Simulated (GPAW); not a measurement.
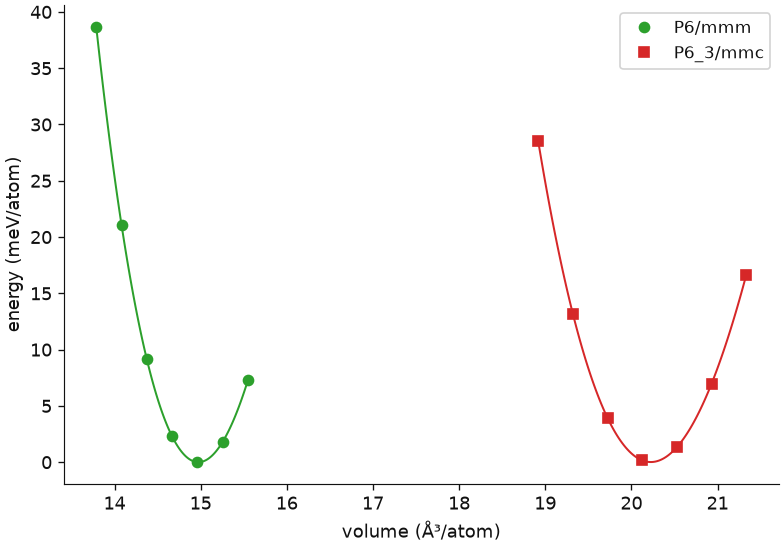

Method: PAW DFT in plane waves, on a grid or in atomic orbitals, no spin polarisation; energies at scaled volumes of the given cell, shape and fractions fixed, counted from the fit's minimum, third-order Birch-Murnaghan fit (GPAW 26.7.0). Level: r2SCAN.

```tsv
setting	value
occupations	Fermi–Dirac
smearing width	0.05 eV
potentials	GPAW PAW data sets (gpaw data 1.2.1)
wave cutoff	600 eV
```

Figure. Energy against volume, with one curve for each structure, for Si. Each energy curve has its own zero, so the curves don't rank the structures.

Settings that differ: P6/mmm: k mesh 12×12×11; P6_3/mmc: k mesh 7×7×4.

The fitted equilibrium volumes, smallest first, are P6/mmm 14.974, P6_3/mmc 20.225 Å³/atom. The fitted bulk moduli, smallest first, are P6_3/mmc 96.3, P6/mmm 113.4 GPa.

Caveats: the atomic fractions, and in a volume scan the shape, are frozen while scaling, which makes layered, chain and framework solids too stiff.

Time and hardware: of two timed runs behind this (r2SCAN equation of state), the shorter needed 67 s of wall time and the longer 1.7 min, on 4 MPI ranks of Arm Neoverse V1 or Intel Xeon Platinum 8488C (Sapphire Rapids). The hosts were shared with other jobs, which can slow a run.
